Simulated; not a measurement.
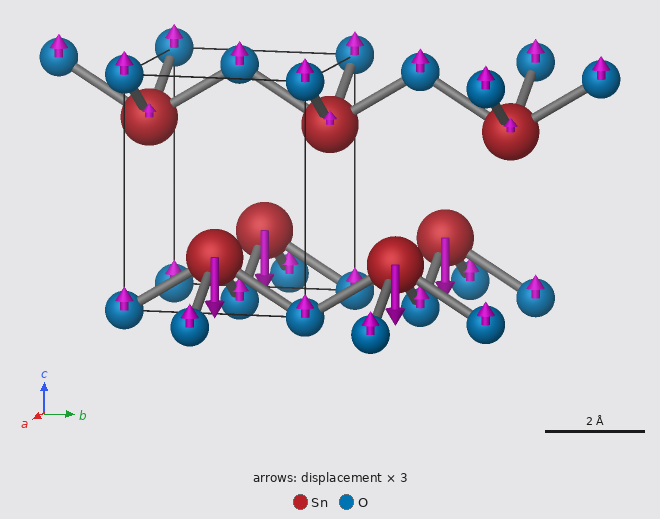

A symmetric starting cell of SnO. The purple arrows show how the atoms are displaced (without the part that the change of the cell carries along), magnified 3 times. Besides, the cell is strained by −0.8 % along [1 −1 0], −2.8 % along [1 1 0], −3.0 % along c (volume −6.4 %). A ball-and-stick model of the cell of the calculation, repeated 1 × 2 × 1 with one cell outlined, seen slightly off an axis.

Theory: DFT PBE, scalar-relativistic, plane waves, PAW. Set-up: plane-wave cutoff 420 eV; k-point mesh 10 × 10 × 8; occupations gaussian; smearing width 0.1 eV; no spin polarisation.

How are the atoms displaced, and what does the calculation give?

Answer. Atoms are displaced by up to 0.42 Å (root mean square over those that move 0.24 Å) relative to the cell. No relaxation follows. The starting cell wasn't computed here and needn't be at equilibrium, so the pressure needn't be due to the change alone. The pressure is 37.4 GPa (not all of it need come from the change, since the unchanged cell can be under pressure at this level too). The principal stresses (compression positive) are 48.1 GPa along [1 1 0], 45.4 GPa along [1 −1 0], 18.8 GPa along c. The largest force is 8.8 eV/Å, on a Sn atom. The forces mostly point back along the displacements (cosine −0.96). Among the bonded contacts that change: O–Sn 2.224 → 1.944 to 2.211 Å. The space group (tolerance 0.01 Å) goes from P4/nmm (No. 129) to Cmm2 (No. 35).

Cost: the PBE single point behind this (4 atoms in its input) took 22 s of wall time on one thread (processor not recorded). Launch command: `dft run input.yaml --threads 1 --pin off --max-ram 1331MiB --backend cpu --events-out ev --progress --plain --runs-dir out`. The program was a development build.
